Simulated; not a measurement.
**Geometry relaxation of CuO**

System: CuO (4 atoms in the cell).
Method: DFT PBE, scalar-relativistic, plane waves, PAW, no spin polarisation.

The structure derives from a Materials Project entry. It belongs to a series of runs on one base structure; here: relaxed at 8 GPa.

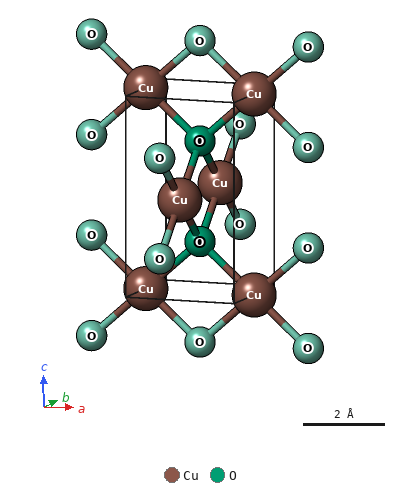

Figure 1. The starting structure (ball-and-stick view of the cell of the calculation, seen slightly off an axis; neighbours outside the cell are drawn fainter). Near neighbours in the crystal (not all of them lie inside the picture): Cu has 4 O at 1.92 Å; O has 4 Cu at 1.92 Å.

Input file
```yaml
crystal:
  lattice:
    - [2.0433315138, -2.0404356853, 0.0436092009]
    - [2.0433315138, 2.0404356853, 0.0436092009]
    - [-0.1118372698, 0.0, 5.0865771522]
  atoms:
    - { symbol: Cu, position: [0.5, 0.0, 0.5] }
    - { symbol: Cu, position: [0.0, 0.5, 0.0] }
    - { symbol: O, position: [0.500182202, 0.499817798, 0.25] }
    - { symbol: O, position: [0.499817798, 0.500182202, 0.75] }
basis:
  ecutwfc: 420
kpoints:
  mp_grid: { grid: [14, 14, 8] }
hamiltonian:
  xc: pbe
scf:
  occupations: { method: gaussian, width: 0.1 }
output:
  forces: true
  stress: true
  eigenvalues: true
relax:
  adjacent_minimum: "off"
  f_tol: 0.008
  max_steps: 50
  cell: { stress_tol: 0.08, p_target: 8.0 }
```

Run on 1 thread of Arm Neoverse V1, 24 GiB of memory available, shared host.

Launched with:
```bash
dft run input.yaml --threads 1 --pin off --max-ram 2560MiB --backend cpu --events-out ev --progress --plain --runs-dir out
```

The program's output
```
Engine: dft, aarch64-unknown-linux-gnu
Pseudopotentials: kind: paw
Pseudopotential: Cu, paw, valence charge 19, recommended cutoff 420 eV (normal), Cu.paw
Pseudopotential: O, paw, valence charge 6, recommended cutoff 420 eV (normal), O.paw
Functional definition: PBE
  parameter kappa = 0.804
  parameter beta = 0.06672455060314922
  exchange = pbe_x(kappa = kappa, mu = beta*pi^2/3)
  correlation = pbe_c(beta = beta)
Crystal: 4 atoms, lattice volume = 42.435 Å³
Basis set: ecut = 420 eV, 829 PW (Γ), exchange–correlation on 40×40×72 points (8 copies of the dense FFT grid, shifted against one another)
Bands: 30, of which v1, the nominal top of the filled ones, is band 25 counted from 1 (24 counted from 0)
Symmetry: 4 space group operations
Space group: C2/c (ITA 15), of the structure as read, at distance tolerance 3.5e-5 Å
k-points: 429 of 1568
Non-local potential: Cu, projectors of the file, l = 0: 3, l = 1: 2, l = 2: 3, l = 3: 1
Non-local potential: O, projectors of the file, l = 0: 2, l = 1: 2, l = 2: 1
PAW form: soft (Blöchl's): semilocal exchange-correlation on the pseudo side does not see the compensation charge
PAW one-centre angular grid: Cu, 590 points (default); XC on 64 Gauss nodes
PAW one-centre angular grid: O, 110 points (default); XC on 64 Gauss nodes
Initial density: superposition of atomic densities (neutral atoms: chi_scale 0, normalization atom), corrected by the library's trained network
Initial wavefunctions: pseudopotential atomic-orbital guess
Functional: x = pbe(κ = 0.804, μ = 0.2195149727645171), c = pbe(β = 0.06672455060314922)
SCF iter   1: F=—  HF=-14382.510332 eV  |F-HF|=—  |Δ(HF+E_count)|=         —  Δρ=5.31e-3  dr2=3.76e-3  ethr=1.77e-3  ⟨swp⟩=5.1  Hψ=44797  notcnv=0
preconditioner: auto → LDOS  [metal: Δε(μ)=0.017 eV  Ē_g=11.445 eV  σ=0.100 eV  W_gap=0.09  n_scr=16 (ndim 8)  ℏωp=33.2 eV  f_vac=0.036  D(μ)=2.55/eV (n_scr^D=28)  β→1.0]
SCF iter   2: F=—  HF=-14382.510230 eV  |F-HF|=—  |Δ(HF+E_count)|=   1.02e-4  Δρ=1.48e-3  dr2=3.91e-4  ethr=7.52e-6  ⟨swp⟩=2.0  Hψ=23200  notcnv=0
SCF iter   3: F=—  HF=-14382.510166 eV  |F-HF|=—  |Δ(HF+E_count)|=   6.39e-5  Δρ=5.02e-4  dr2=7.35e-5  ethr=7.83e-7  ⟨swp⟩=2.0  Hψ=20023  notcnv=0
SCF iter   4: F=—  HF=-14382.510031 eV  |F-HF|=—  |Δ(HF+E_count)|=   1.35e-4  Δρ=6.31e-4  dr2=1.02e-4  ethr=1.47e-7  ⟨swp⟩=2.0  Hψ=23466  notcnv=0
SCF iter   5: F=—  HF=-14382.510010 eV  |F-HF|=—  |Δ(HF+E_count)|=   2.13e-5  Δρ=2.15e-4  dr2=1.12e-5  ethr=1.47e-7  ⟨swp⟩=2.0  Hψ=16237  notcnv=0
SCF iter   6: F=—  HF=-14382.510007 eV  |F-HF|=—  |Δ(HF+E_count)|=   2.23e-6  Δρ=4.46e-5  dr2=5.19e-7  ethr=2.23e-8  ⟨swp⟩=2.0  Hψ=16620  notcnv=0
SCF iter   7: F=-14382.510007 eV  HF=-14382.510007 eV  |F-HF|=1.50e-8  |Δ(HF+E_count)|=   7.46e-8  Δρ=7.46e-6  dr2=1.50e-8  ethr=2.00e-10  ⟨swp⟩=5.4  Hψ=49700  notcnv=0
SCF 1 converged in 7 iterations: F = -14382.510007 eV  dr2 = 1.50e-8
  greatest PAW one-centre occupation: 1.000 electrons in one spin orbital (limit 2), on the Cu atom at site 1 (counted from 0), in its partial waves of l = 0
relax step   1: F+E_penalty+E_count = -14382.51000736 eV  Δ(F+E_penalty+E_count) = +0.000e0 eV  max|allowed force component| = 2.809e-4 eV/Å  Δτ_max = 0.0000 Å  P = +8.868 GPa  Ω = 42.435 Å³  (7 SCF iters, dr2 threshold 1.00e-7 eV, accepted)
Crystal: 4 atoms, lattice volume = 42.450 Å³
Initial density: handed on by an earlier stage of this run
Initial wavefunctions: those handed on with the density
iter 1 solved again at ethr=1.73e-7 eV; its pass at ethr=3.10e-3 eV (dr2=8.67e-5 eV) is discarded
SCF iter   1: F=—  HF=-14382.512941 eV  |F-HF|=—  |Δ(HF+E_count)|=         —  Δρ=6.59e-4  dr2=7.36e-5  ethr=1.73e-7  ⟨swp⟩=3.1  Hψ=65289  notcnv=0
preconditioner: auto → LDOS  [metal: Δε(μ)=0.006 eV  Ē_g=11.413 eV  σ=0.100 eV  W_gap=0.04  n_scr=16 (ndim 8)  ℏωp=33.2 eV  f_vac=0.035  D(μ)=2.57/eV (n_scr^D=28)  β→1.0]
SCF iter   2: F=—  HF=-14382.512814 eV  |F-HF|=—  |Δ(HF+E_count)|=   1.28e-4  Δρ=4.31e-4  dr2=4.51e-5  ethr=1.47e-7  ⟨swp⟩=2.0  Hψ=20180  notcnv=0
SCF iter   3: F=—  HF=-14382.512807 eV  |F-HF|=—  |Δ(HF+E_count)|=   7.06e-6  Δρ=1.68e-4  dr2=8.31e-6  ethr=9.02e-8  ⟨swp⟩=2.2  Hψ=21298  notcnv=0
SCF iter   4: F=—  HF=-14382.512804 eV  |F-HF|=—  |Δ(HF+E_count)|=   2.27e-6  Δρ=1.31e-4  dr2=5.27e-6  ethr=1.66e-8  ⟨swp⟩=2.1  Hψ=22400  notcnv=0
SCF iter   5: F=—  HF=-14382.512804 eV  |F-HF|=—  |Δ(HF+E_count)|=   6.80e-7  Δρ=7.37e-5  dr2=1.37e-6  ethr=1.05e-8  ⟨swp⟩=1.0  Hψ=12870  notcnv=0
SCF iter   6: F=-14382.512804 eV  HF=-14382.512804 eV  |F-HF|=9.00e-8  |Δ(HF+E_count)|=   1.33e-7  Δρ=2.06e-5  dr2=1.04e-7  ethr=8.00e-10  ⟨swp⟩=3.0  Hψ=45980  notcnv=0
SCF 2 converged in 6 iterations: F = -14382.512804 eV  dr2 = 1.04e-7
relax step   2: F+E_penalty+E_count = -14382.51280355 eV  Δ(F+E_penalty+E_count) = -2.796e-3 eV  max|allowed force component| = 1.518e-4 eV/Å  Δτ_max = 0.0000 Å  P = +8.458 GPa  Ω = 42.450 Å³  energy of the carried Pulay correction = -1.029e-4 eV  (6 SCF iters, dr2 threshold 4.00e-7 eV, accepted)
Crystal: 4 atoms, lattice volume = 42.490 Å³
iter 1 solved again at ethr=2.25e-7 eV; its pass at ethr=3.10e-3 eV (dr2=1.13e-4 eV) is discarded
SCF iter   1: F=—  HF=-14382.515371 eV  |F-HF|=—  |Δ(HF+E_count)|=         —  Δρ=6.77e-4  dr2=9.78e-5  ethr=2.25e-7  ⟨swp⟩=3.0  Hψ=59733  notcnv=0
preconditioner: auto → LDOS  [metal: Δε(μ)=0.005 eV  Ē_g=11.403 eV  σ=0.100 eV  W_gap=0.03  n_scr=16 (ndim 8)  ℏωp=33.2 eV  f_vac=0.036  D(μ)=2.57/eV (n_scr^D=28)  β→1.0]
SCF iter   2: F=—  HF=-14382.515232 eV  |F-HF|=—  |Δ(HF+E_count)|=   1.39e-4  Δρ=4.38e-4  dr2=4.93e-5  ethr=1.96e-7  ⟨swp⟩=2.1  Hψ=19707  notcnv=0
SCF iter   3: F=—  HF=-14382.515227 eV  |F-HF|=—  |Δ(HF+E_count)|=   5.43e-6  Δρ=2.02e-4  dr2=1.19e-5  ethr=9.87e-8  ⟨swp⟩=2.1  Hψ=20318  notcnv=0
SCF iter   4: F=—  HF=-14382.515224 eV  |F-HF|=—  |Δ(HF+E_count)|=   3.04e-6  Δρ=1.68e-4  dr2=8.00e-6  ethr=2.37e-8  ⟨swp⟩=2.0  Hψ=22778  notcnv=0
SCF iter   5: F=—  HF=-14382.515222 eV  |F-HF|=—  |Δ(HF+E_count)|=   1.15e-6  Δρ=7.18e-5  dr2=1.36e-6  ethr=1.60e-8  ⟨swp⟩=1.0  Hψ=12871  notcnv=0
SCF iter   6: F=-14382.515222 eV  HF=-14382.515222 eV  |F-HF|=5.73e-8  |Δ(HF+E_count)|=   2.35e-7  Δρ=1.45e-5  dr2=5.36e-8  ethr=8.00e-10  ⟨swp⟩=3.0  Hψ=47695  notcnv=0
SCF 3 converged in 6 iterations: F = -14382.515222 eV  dr2 = 5.36e-8
relax step   3: F+E_penalty+E_count = -14382.51522217 eV  Δ(F+E_penalty+E_count) = -2.419e-3 eV  max|allowed force component| = 1.983e-5 eV/Å  Δτ_max = 0.0000 Å  P = +7.984 GPa  Ω = 42.490 Å³  energy of the carried Pulay correction = -3.014e-4 eV  (6 SCF iters, dr2 threshold 4.00e-7 eV, accepted)
Initial wavefunctions: pseudopotential atomic-orbital guess (no wavefunctions were taken with the density)
iter 1 solved again at ethr=8.00e-8 eV; its pass at ethr=3.10e-3 eV (dr2=4.00e-5 eV) is discarded
SCF iter   1: F=—  HF=-14382.515651 eV  |F-HF|=—  |Δ(HF+E_count)|=         —  Δρ=1.85e-4  dr2=5.43e-7  ethr=8.00e-8  ⟨swp⟩=3.0  Hψ=78634  notcnv=0
preconditioner: auto → LDOS  [metal: Δε(μ)=0.006 eV  Ē_g=11.403 eV  σ=0.100 eV  W_gap=0.03  n_scr=16 (ndim 8)  ℏωp=33.2 eV  f_vac=0.037  D(μ)=2.57/eV (n_scr^D=28)  β→1.0]
SCF iter   2: F=—  HF=-14382.515637 eV  |F-HF|=—  |Δ(HF+E_count)|=   1.38e-5  Δρ=1.87e-5  dr2=9.38e-8  ethr=1.09e-9  ⟨swp⟩=2.0  Hψ=20463  notcnv=0
SCF iter   3: F=—  HF=-14382.515637 eV  |F-HF|=—  |Δ(HF+E_count)|=   2.04e-9  Δρ=2.28e-5  dr2=1.20e-7  ethr=1.88e-10  ⟨swp⟩=2.0  Hψ=23532  notcnv=0
SCF iter   4: F=—  HF=-14382.515637 eV  |F-HF|=—  |Δ(HF+E_count)|=   1.81e-8  Δρ=1.23e-5  dr2=3.54e-8  ethr=1.88e-10  ⟨swp⟩=2.5  Hψ=18123  notcnv=0
SCF iter   5: F=—  HF=-14382.515637 eV  |F-HF|=—  |Δ(HF+E_count)|=   7.21e-9  Δρ=5.72e-6  dr2=8.46e-9  ethr=7.09e-11  ⟨swp⟩=2.2  Hψ=19283  notcnv=0
SCF iter   6: F=—  HF=-14382.515637 eV  |F-HF|=—  |Δ(HF+E_count)|=   1.19e-9  Δρ=7.33e-7  dr2=1.42e-10  ethr=1.69e-11  ⟨swp⟩=2.0  Hψ=16667  notcnv=0
SCF iter   7: F=-14382.515637 eV  HF=-14382.515637 eV  |F-HF|=3.64e-12  |Δ(HF+E_count)|=  2.18e-11  Δρ=4.54e-8  dr2=3.64e-13  ethr=1.00e-12  ⟨swp⟩=4.0  Hψ=41366  notcnv=0
SCF 4 converged in 7 iterations: F = -14382.515637 eV  dr2 = 3.64e-13
relax step   4: F+E_penalty+E_count = -14382.51563686 eV  Δ(F+E_penalty+E_count) = -4.147e-4 eV  max|allowed force component| = 2.668e-5 eV/Å  Δτ_max = 0.0000 Å  P = +7.998 GPa  Ω = 42.490 Å³  stress off target by 7.17e-2 GPa  SCF on the basis re-selected at this cell (its energy is not comparable with the rows above)  (7 SCF iters)
```

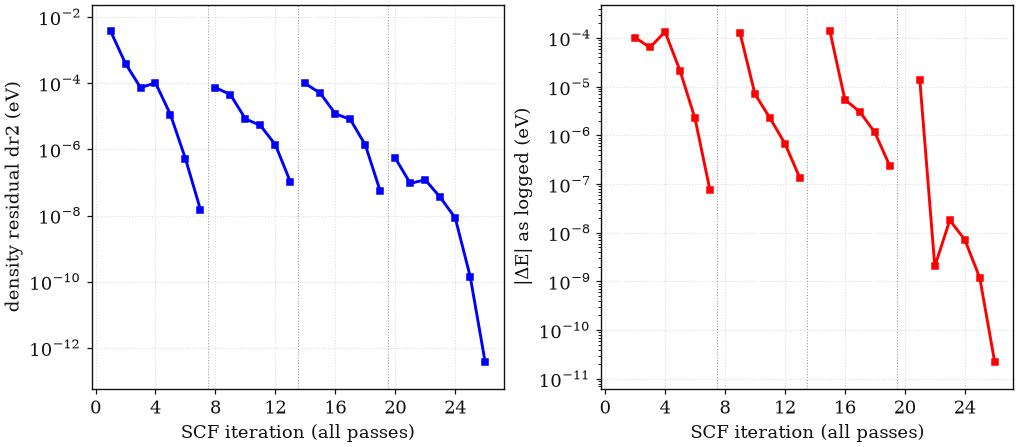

Figure 2. Convergence of the self-consistent field: density residual dr2 and size of the energy change against the SCF iteration. The dotted lines part the SCF passes of the relaxation: geometry steps, rejected trials and re-solves on a re-selected basis. The passes take 7, 6, 6 and 7 iterations.

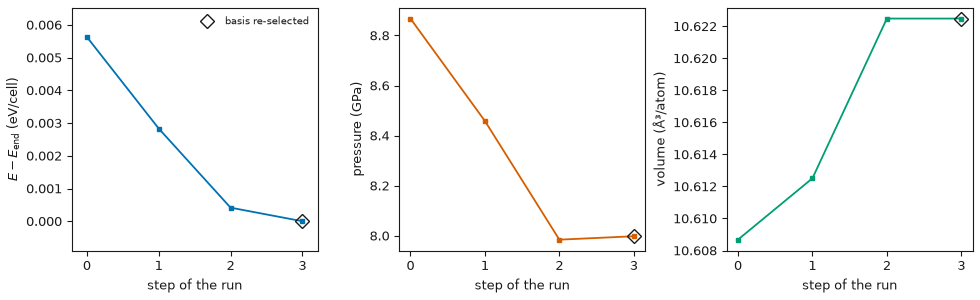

Figure 3. Progress of the relaxation, step by step (the first geometry is step 0 here and step 1 in the log).

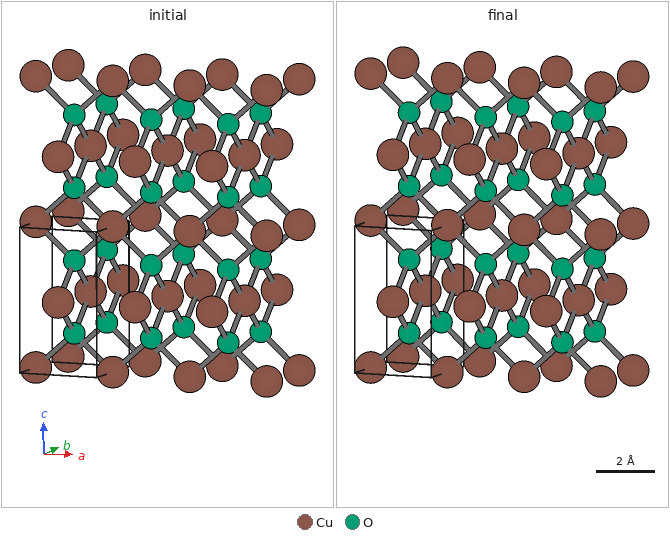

Figure 4. Before (left) and after (right) the relaxation, at one scale (ball-and-stick view of the cell of the calculation, repeated 3 × 2 × 2, seen slightly off an axis). The atoms keep their places relative to the cell (all moves are under 0.005 Å). The drawn cell changes as follows: a = b 2.888 → 2.877 Å (−0.4 %), c 5.088 → 5.134 Å (+0.9 %); the volume changes by +0.1 %. The space group, which depends on the tolerance, stays P4_2/mmc (No. 131). The energy falls by 5.2 meV per cell of the calculation in 2 geometry steps. The largest force component goes from 0.00028 to under 0.0001 eV/Å. Pressure: 8.87 GPa at the start and 8.00 GPa at the end. A last SCF at the same geometry on a re-selected plane-wave basis shifts the energy by −0.4 meV per cell of the calculation. (Atoms are counted from 1 in the order of the input.)

```
basis re-selected at this cell: Δ(F+E_penalty+E_count) = -4.147e-4 eV, ΔP = +0.014 GPa vs the last step (what re-selecting the basis moved, of the pressure what is left beyond the Pulay correction that the steps carried, after the strain that the cell walked since its last selection, with what the two solves' SCF thresholds leave and, on support functions, any second-order correction that the steps lacked; it is no measure of the basis error at this ecutwfc). This SCF's stress stands 7.17e-2 GPa from its target on what of the cell is left free (relax.cell.stress_tol is 8.00e-2 GPa) and its largest allowed force component is 2.67e-5 eV/Å (relax.f_tol is 8.00e-3 eV/Å): within both
SCF converged after 7 iterations
Free energy (F): -14382.515637 eV
Harris-Foulkes:  -14382.515637 eV  (|F-HF|=3.64e-12)
Internal energy: -14382.502791 eV  (E = F + TS)
E sigma→0 (E₀):  -14382.509214 eV
Entropy (-TS):   -0.012846 eV (-3.212 meV/atom)
Fermi energy:    11.675689 eV
--- Per-component energies (eV) ---
  E_band       = -896.359443
  E_kinetic    = 943.830215
  E_local      = -9995.756313  (includes V_loc(G=0)·N_el)
  E_nonlocal   = 875.465174
  E_hartree    = 4330.592544
  E_xc         = -324.406920
  E_vxc        = -416.465264  (∫ρ·V_xc dr)
  E_paw        = -3636.559713  (= ΣΔE_a)
  E_vpaw       = -964.623835  (= ΣTr[D̂ρ^β])
  E_aug_tail   = 0.005535  (compensation charges beyond the density's cutoff)
  E_ewald      = -6575.673311
  E_smearing   = -0.012846  (= −TS)
  E_closure    = 0.000000  (closes the sum)
  Σ components = -14382.515637   (vs F -14382.515637, Δ=0.00e0)
--- Forces (eV/Å), atoms counted from 1 ---
  atom   1  Cu     0.00000000     0.00000000     0.00000000
  atom   2  Cu    -0.00000000     0.00000000     0.00000000
  atom   3  O     -0.00000000     0.00002668     0.00000000
  atom   4  O      0.00000000    -0.00002668    -0.00000000
  max |Σ_I F_I| component: 1.26e-29 eV/Å
--- Stress (GPa, compression-positive) ---
        7.957655      -0.000000      -0.000562
       -0.000000       7.964530       0.000000
       -0.000562       0.000000       8.071690
  P = ⅓ Tr σ = 7.9980 GPa (79.980 kbar)
--- Band table (eV; the first three rows and the last of 429) ---
  k-point 0: bands = ["-101.1992", "-101.1988", "-58.6936", "-58.6936", "-58.6575", "-58.6508", "-58.3592", "-58.3592", "-8.5333", "-7.1643", "3.1041", "5.9685", "5.9715", "7.6910", "8.0530", "8.0534", "8.1458", "8.4595", "8.8554", "9.1439", "9.1450", "9.1795", "9.2684", "9.5896", "12.3390", "12.3425", "13.1515", "17.7991", "19.0460", "25.2408"]
  k-point 1: bands = ["-101.1992", "-101.1989", "-58.6936", "-58.6936", "-58.6572", "-58.6511", "-58.3592", "-58.3592", "-8.4901", "-7.2288", "3.2623", "5.9760", "5.9787", "7.6754", "7.9578", "7.9581", "8.0851", "8.1455", "8.9909", "9.1829", "9.2649", "9.2876", "9.2889", "9.5516", "12.2681", "12.2715", "13.3688", "17.3293", "19.6472", "25.2850"]
  k-point 2: bands = ["-101.1992", "-101.1989", "-58.6936", "-58.6936", "-58.6565", "-58.6518", "-58.3592", "-58.3592", "-8.3643", "-7.4050", "3.7163", "5.9947", "5.9969", "7.1520", "7.7795", "7.7795", "7.8761", "8.1389", "9.0925", "9.1925", "9.2553", "9.4523", "9.5990", "9.6004", "12.0806", "12.0836", "13.8989", "16.6125", "20.7378", "25.4210"]
  k-point 428: bands = ["-101.1975", "-101.1975", "-58.7079", "-58.7079", "-58.6514", "-58.6514", "-58.3707", "-58.3707", "-7.0562", "-7.0562", "5.5018", "5.5018", "5.6004", "5.6004", "5.9009", "5.9009", "8.5903", "8.5903", "9.2276", "9.2276", "9.6086", "9.6086", "10.2099", "10.2099", "11.1860", "11.1860", "15.5585", "15.5585", "22.5285", "22.5285"]
--- Relaxed structure (3 steps of the walk, 3 accepted, 1 SCFs on fresh bases) ---
  F+E_penalty+E_count = -14382.51563686 eV   max|allowed force component| = 2.668e-5 eV/Å   (the final SCF, on the basis selected at the relaxed cell)
  cell:  # Å, volume = 42.4899 Å³
    - [2.0351187046916976, -2.032704889238087, 0.043486134264257965]
    - [2.0351187046916976, 2.032704889238087, 0.043486134264257965]
    - [-0.11268914449444177, 0.0, 5.133199712978435]
  atoms:
    - { symbol: Cu, position: [0.5, 1.734723475976807e-17, 0.49999999999999994] }
    - { symbol: Cu, position: [1.8011308590415442e-17, 0.5, 0.0] }
    - { symbol: O, position: [0.5001727433148829, 0.499827256685117, 0.24999999999999997] }
    - { symbol: O, position: [0.4998272566851171, 0.5001727433148829, 0.75] }
```

Trajectory as extended XYZ (Å, eV, eV/Å), 4 frames, from step=1 to step=4
```
4
Lattice="2.0433 -2.0404 0.0436 2.0433 2.0404 0.0436 -0.1118 0.0000 5.0866" Properties=species:S:1:pos:R:3:forces:R:3 step=1 energy=-14382.51001 pressure_GPa=8.87
Cu    0.9657   -1.0202    2.5651    0.0000   0.0000   0.0000
Cu    1.0217    1.0202    0.0218    0.0000   0.0000   0.0000
O     2.0154   -0.0007    1.3153    0.0000  -0.0003   0.0000
O     1.9595    0.0007    3.8585    0.0000   0.0003   0.0000
4
Lattice="2.0387 -2.0360 0.0435 2.0387 2.0360 0.0435 -0.1123 0.0000 5.1112" Properties=species:S:1:pos:R:3:forces:R:3 step=2 energy=-14382.51280 pressure_GPa=8.46
Cu    0.9632   -1.0180    2.5774    0.0000   0.0000   0.0000
Cu    1.0193    1.0180    0.0218    0.0000   0.0000   0.0000
O     2.0106   -0.0007    1.3213    0.0000  -0.0002   0.0000
O     1.9545    0.0007    3.8769    0.0000   0.0002   0.0000
4
Lattice="2.0351 -2.0327 0.0435 2.0351 2.0327 0.0435 -0.1127 0.0000 5.1332" Properties=species:S:1:pos:R:3:forces:R:3 step=3 energy=-14382.51522 pressure_GPa=7.98
Cu    0.9612   -1.0164    2.5883    0.0000   0.0000   0.0000
Cu    1.0176    1.0164    0.0217    0.0000   0.0000   0.0000
O     2.0069   -0.0007    1.3268    0.0000   0.0000   0.0000
O     1.9506    0.0007    3.8934    0.0000   0.0000   0.0000
4
Lattice="2.0351 -2.0327 0.0435 2.0351 2.0327 0.0435 -0.1127 0.0000 5.1332" Properties=species:S:1:pos:R:3:forces:R:3 step=4 energy=-14382.51564 pressure_GPa=8.00
Cu    0.9612   -1.0164    2.5883    0.0000   0.0000   0.0000
Cu    1.0176    1.0164    0.0217    0.0000   0.0000   0.0000
O     2.0069   -0.0007    1.3268    0.0000   0.0000   0.0000
O     1.9506    0.0007    3.8934    0.0000   0.0000   0.0000
```

Summary

| quantity | value |
| --- | --- |
| outcome | converged |
| space group (tolerance 0.01 Å) | P4₂/mmc (131) |
| electrons treated | 50 |
| free energy | −14382.5156 eV |
| Fermi energy | 11.676 eV |
| gap on the k-point mesh | none (metallic) |
| pressure | 8.00 GPa |
| final volume | 42.49 Å³ |
| largest force (length of the vector) at the end | under 0.001 eV/Å |
| final cell | a = 2.877 Å, b = 2.877 Å, c = 5.134 Å, α = 90.02°, β = 90.02°, γ = 89.92° |
| wall time | 1.9 min |
| peak memory | 0.65 GiB |

Remarks

The run has no spin polarisation, so a magnetic state may lie lower. The cell was relaxed to the target pressure of the input; what is minimised is then the enthalpy E + pV.
